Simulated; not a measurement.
# Calculations on AgAu

**1. Relaxation**

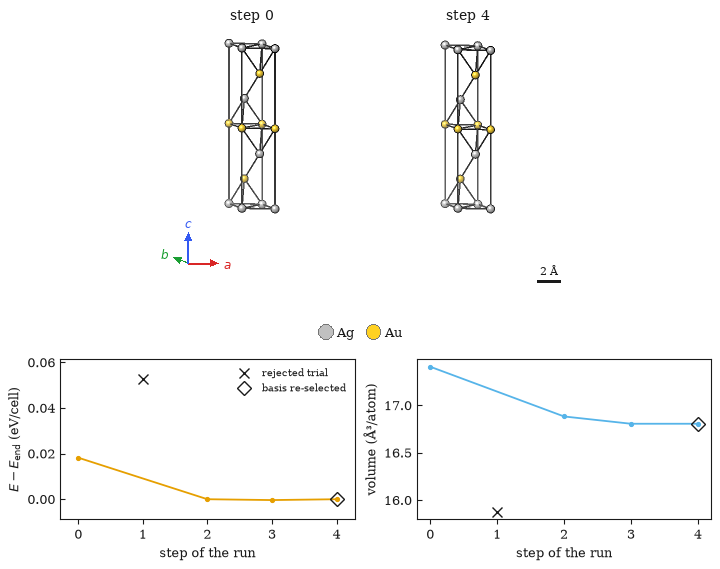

First and last geometry of a relaxation of a crystal of AgAu (set up in R-3m), with the history of the run. Style: ball-and-stick. Shown: the conventional cell (3 times the calculation's cell), slightly off an axis. Lengths and directions refer to the drawn axes.

Level of theory: DFT PBEsol, scalar-relativistic, plane waves, PAW. Settings: plane-wave cutoff 420 eV; k-point mesh 18 × 18 × 18; occupations gaussian; smearing width 0.1 eV; no spin polarisation; cell and atoms relaxed; force threshold 0.005 eV/Å; at most 80 steps.

> What do the curves and the structures tell?

It converged. After 2 accepted moves (4 points after the start) the energy has fallen by 18.2 meV per cell of the calculation. All forces vanish by symmetry, so only the cell relaxes. Pressure: −4.66 GPa at the start and 0.00 GPa at the end. The line search rejected the trial step at point 1 of the run, counted from 0. The SCF was repeated once at an unchanged geometry on a basis and grid sized afresh for the cell, which shifted the energy by 0.4 meV per cell of the calculation at most. No atom moves by more than 0.005 Å relative to the cell. Cell: a = b 2.915 → 2.880 Å (−1.2 %), c 14.192 → 14.034 Å (−1.1 %). Volume −3.5 %. Among the contacts that change: Au–Au 2.915 → 2.880 Å, Ag–Ag 2.915 → 2.880 Å, Ag–Au 2.903 → 2.870 Å. The space group stays R-3m (No. 166).

**2. A change**

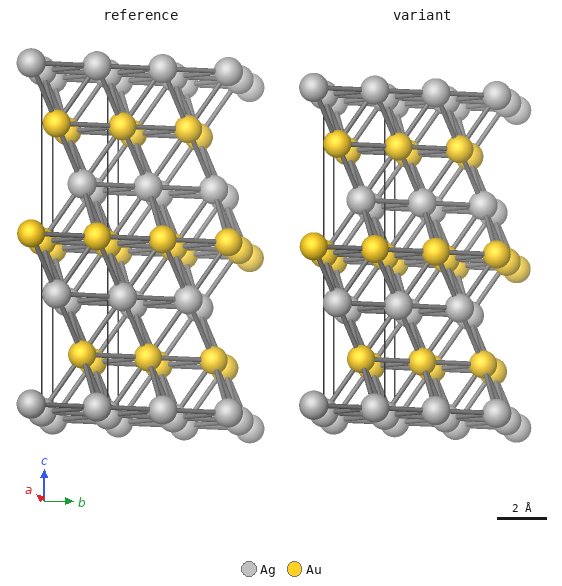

Left: crystalline AgAu (set up in R-3m). Right: the same structure after one change, at the same scale. Style: ball-and-stick. Shown: the conventional cell (3 times the calculation's cell), repeated 2 × 3 × 1 with one cell outlined, from a free direction. Lengths and directions refer to the drawn axes.

Computed with DFT PBEsol, scalar-relativistic, plane waves, PAW. (plane-wave cutoff 420 eV; k-point mesh 18 × 18 × 18; occupations gaussian; smearing width 0.1 eV; no spin polarisation)

The crystal is put under a hydrostatic pressure of 60 GPa. Cell and atoms are relaxed at that pressure.

What does the change do?

Energy change: +489 meV per atom. The pressure goes from 0.0 to 60.0 GPa. The volume changes by −19.8 %, with a = b 2.880 → 2.674 Å (−7.2 %), c 14.034 → 13.069 Å (−6.9 %). The atoms keep their places relative to the cell (all moves are under 0.005 Å). Near-neighbour distances before and after: Au–Au 2.880 → 2.674 Å, Ag–Ag 2.880 → 2.674 Å, Ag–Au 2.870 → 2.670 Å. The space group stays R-3m (No. 166).

**3. Series**

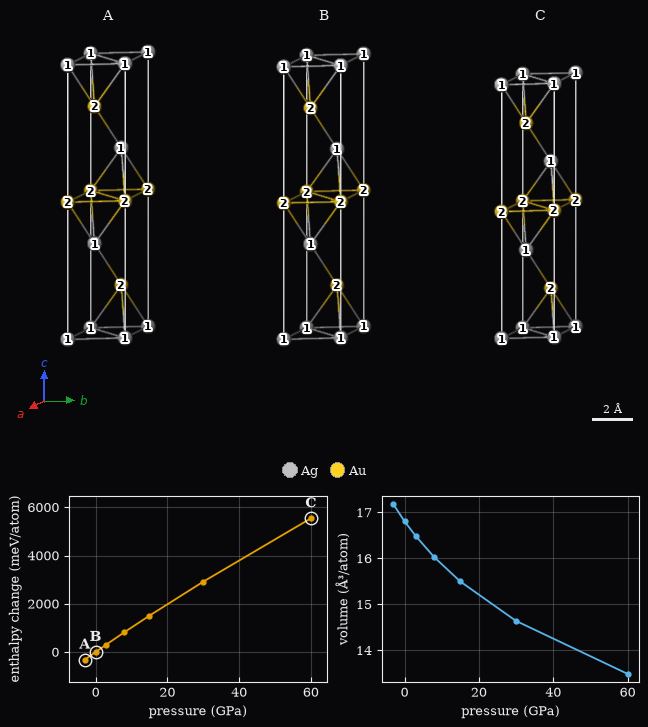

Members of a series of calculations on a crystal of AgAu (set up in R-3m), marked on the first curve. A ball-and-stick model of the conventional cell (3 times the calculation's cell), seen slightly off an axis. Lengths and directions refer to the drawn axes.

Computed with an electronic-structure code, DFT PBEsol, scalar-relativistic, plane waves, PAW. Settings: plane-wave cutoff 420 eV; k-point mesh 18 × 18 × 18; occupations gaussian; smearing width 0.1 eV; no spin polarisation.

> How does the crystal respond to pressure?

The structure is relaxed at several pressures. A (pressure −3.0 GPa): enthalpy change −318 meV/atom, volume 17.18 Å³ per atom. B (pressure 0.0 GPa): enthalpy change 0.0 meV/atom, volume 16.81 Å³ per atom. C (pressure 60.0 GPa): enthalpy change 5540 meV/atom, volume 13.49 Å³ per atom. The rest compares A with C. The volume changes by −21.5 %, with a = b 2.902 → 2.674 Å (−7.9 %), c 14.134 → 13.069 Å (−7.5 %). Near-neighbour distances before and after: Au–Au 2.902 → 2.674 Å, Ag–Ag 2.902 → 2.674 Å, Ag–Au 2.891 → 2.670 Å.

Run times: 7 of the runs behind this (inputs of 2 atoms) took 67 to 98 s of wall time each (median 73 s), on one thread (processor not recorded). Among them: PBEsol cell relaxation, 98 s. The program was a development build.
